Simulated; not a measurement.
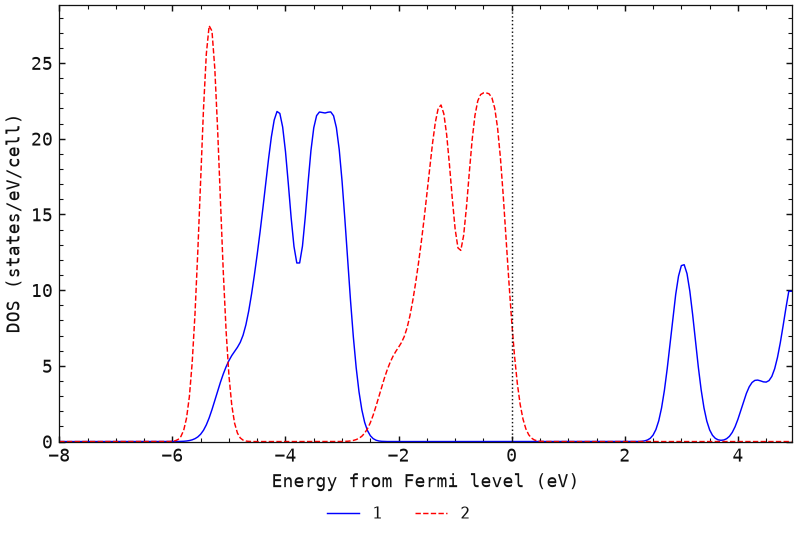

Densities of states of two runs on Cs₂NaYCl₆, space group Fm-3m (No. 225), 10 atoms in the cell, each from its own Fermi level, built from the levels of each run's k mesh with Gaussians 0.4 eV wide, which blur the band edges.

Base run: DFT with r2SCAN, PAW plane waves, no spin polarisation, 3×3×3 k mesh, 500 eV cutoff.

The second run changes scf.convergence.dr2_threshold from the default to 1e-11, magnetization from { spin_polarized: false } to { spin_polarized: true } (ferro starting moments) and total_charge from the default to 1.

Which curve is the changed run?

Answer. Curve 2. The base run has a gap of 5.60 eV on its mesh; the changed run has no gap on its mesh. Removing an electron puts the Fermi level into the valence band.

Cost: of two timed runs behind this (inputs of 10 atoms), the shorter took 13 s of wall time and the longer 3.8 min, on one thread of Intel Xeon Platinum 8488C (Sapphire Rapids). The hosts were shared, and the program was a development build.
